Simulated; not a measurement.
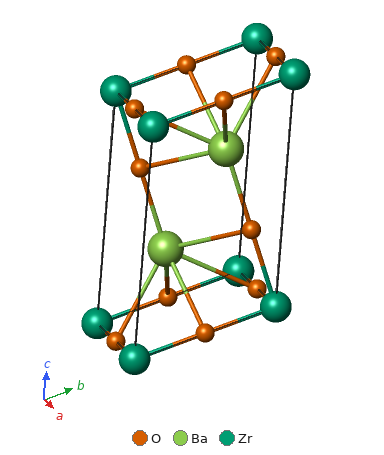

We look at a ball-and-stick model of the crystal slightly off an axis. The edges of the simulation cell are marked.

```
CELL_PARAMETERS angstrom
0.00000 4.23085 0.00000
4.23085 0.00000 0.00000
2.11543 2.11543 -6.83608
ATOMIC_POSITIONS crystal
O 0.17200 0.17200 0.65600
O 0.82800 0.82800 0.34400
Ba 0.35240 0.35240 0.29520
Ba 0.64760 0.64760 0.70480
Zr 0.00000 0.00000 0.00000
O 0.50000 0.00000 0.00000
O 0.00000 0.50000 0.00000
```

Theory: DFT, PAW plane waves, PBEsol. Numerical settings: plane waves up to 420 eV, a 6×6×6 grid in reciprocal space, Gaussian smearing of 0.18 eV, no spin polarisation.

Q: What charge does Bader's analysis assign to each element?

A: Ba +1.48 e; Zr +2.47 e; O -1.36 e. The transfer is large, as in an ionic solid.

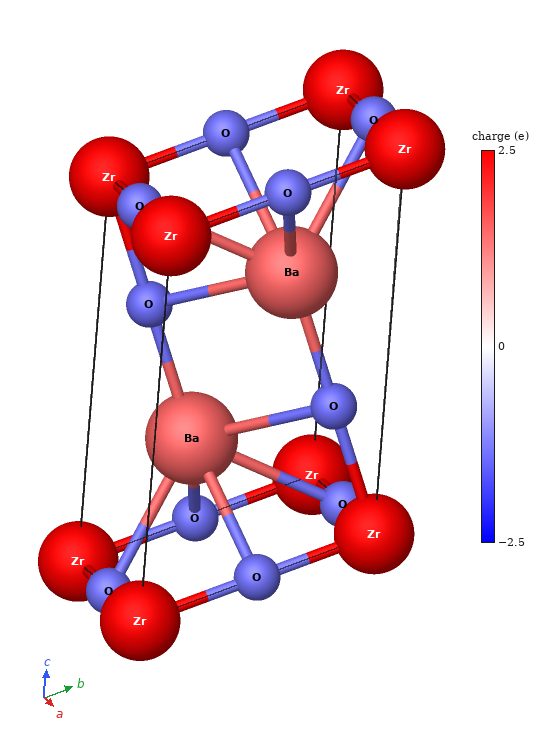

The atoms coloured by those charges.

Shown is a structure as deposited in the Crystallography Open Database, scaled to 101.9 % of the listed volume, as it stood before any relaxation. It was run through an electronic-structure code as a DFT input.

At this level of theory the cell isn't at rest (stretched, at -8 GPa and force components up to 2.3 eV/Å), so its distances can differ from those at equilibrium, the more so the softer the solid.

Run time: the run behind this (7 atoms in its input) took 59 s on one thread (processor not recorded). The program was a development build.
